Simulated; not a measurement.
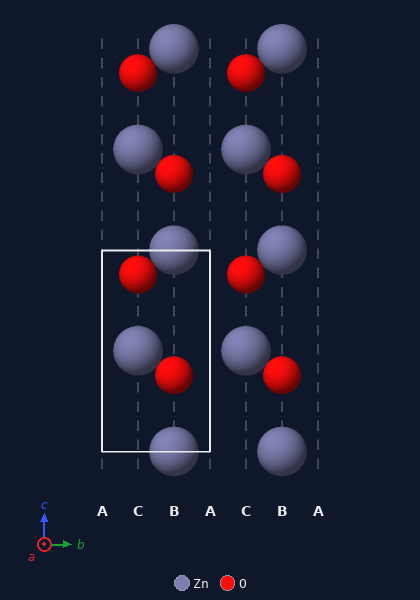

The picture looks along a close-packed row of the hexagonal mesh; c points upwards. The dashed lines mark the three columns A (0, 0), B (1/3, 2/3) and C (2/3, 1/3). The sequence starts with the first layer at or above the cell's origin.

ZnO (space group P6_3mc, No. 186). Coordinates: the end point of a relaxation with DFT PBEsol, scalar-relativistic, plane waves, PAW.

> Give the sequence of layers in one repeat, with element and column.

Zn(B) – O(B) – Zn(C) – O(C) (four layers in 5.21 Å).

> How are the O layers alone stacked?

O layers alone: BC, the hexagonal close-packed type.

> Which positions between or in the O layers do the other atoms fill?

Zn: two tetrahedral sites (per hexagonal cell).

> What short polytype symbol fits?

Polytype symbol 2H, the symbol of a tetrahedral polytype (number of double layers in the repeat and lattice).

A run of the PBEsol cell relaxation behind this (4 atoms in its input) needed 19 s of wall time on 2 threads of Intel Xeon Platinum 8581C (Emerald Rapids), with a peak memory of 0.45 GiB. The host was shared, and the program was a development build.
